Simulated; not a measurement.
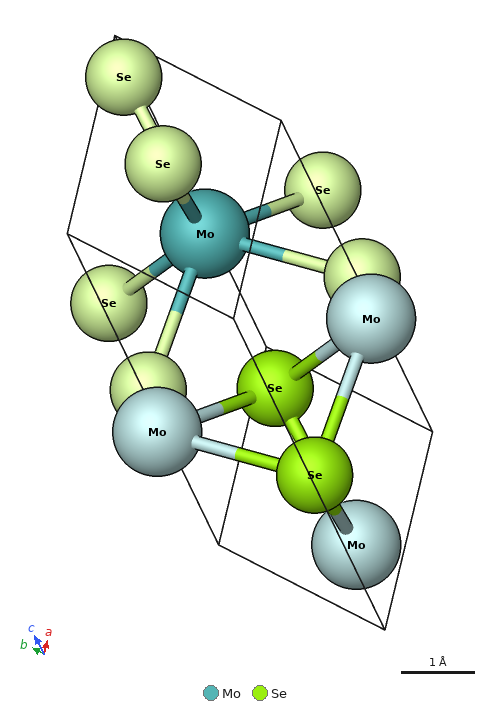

This ball-and-stick model is shown slightly off an axis. The edges of the simulation cell are marked. Bonded neighbours in the next cells are drawn too, in fainter colours.

Here is the input:
```yaml
crystal:
  lattice:
    - [1.6602592221, 0.9585511088, 7.6260006476]
    - [-1.6602592221, 0.9585511088, 7.6260006476]
    - [0.0, -1.9171022177, 7.6260006476]
  atoms:
    - { symbol: Mo, position: [0.6668119984, 0.6668119984, 0.6668119984] }
    - { symbol: Se, position: [0.260538684, 0.260538684, 0.260538684] }
    - { symbol: Se, position: [0.4064159975, 0.4064159975, 0.4064159975] }
basis:
  ecutwfc: 420
kpoints:
  mp_grid: { grid: [12, 12, 12] }
  band_path:
    path:
      - [[0.0, 0.0, 0.0], [-0.5, -0.5, -0.5], [-0.5, -0.17719951, -0.82280049]]
      - [[-0.17719951, 0.17719951, -0.5], [0.0, 0.0, -0.5], [0.0, 0.0, 0.0], [0.0, 0.33859975, -0.33859975]]
      - [[-0.33859975, 0.0, -0.66140025], [-0.5, 0.0, -0.5], [0.0, 0.0, 0.0]]
    npoints: 14
hamiltonian:
  xc: pbe
scf:
  occupations: { method: gaussian, width: 0.02 }
  n_extra_bands: 7
output:
  forces: true
  stress: true
  eigenvalues: true
  populations: true
  dos: { projected: true, de: 0.02, nscf_kmesh: { grid: [18, 18, 18] } }
  bader: true
  write_density: true
  write_potential: true
  elf: true
  volumetric_format: npy
```
Run as:
```sh
dft run input.yaml --threads 1 --pin off --max-ram 2560MiB --backend cpu --events-out ev --progress --plain --runs-dir out
```

Theory: DFT PBE, scalar-relativistic, plane waves, PAW. Numerical settings: a basis cut at 420 eV, k-point mesh 12×12×12, Gaussian smearing of 0.02 eV, no spin polarisation.

Q: What net charge does each kind of atom have (Bader)?

A: Mo +0.98 e; Se -0.49 e.

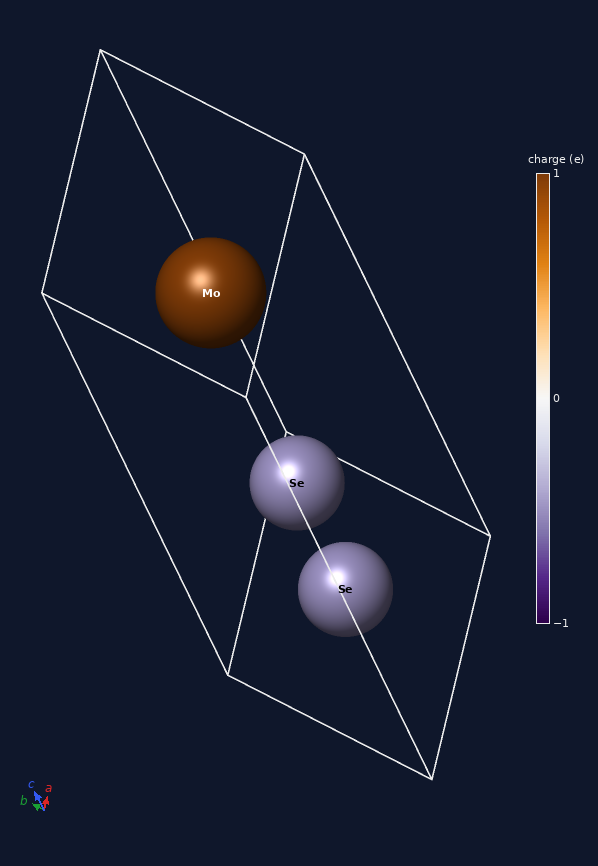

The atoms coloured by those charges.

The structure comes from a structure as deposited in the Crystallography Open Database. Earlier steps of the study may have refined or changed the cell and positions. An electronic-structure calculation with the program was run on it.

Cost: the PBE single point behind this (3 atoms in its input) took 80 s of wall time on one thread of Intel Xeon 6975P-C (Granite Rapids), with a peak memory of 0.96 GiB. The host was shared, so the time is rough. The program was a development build.
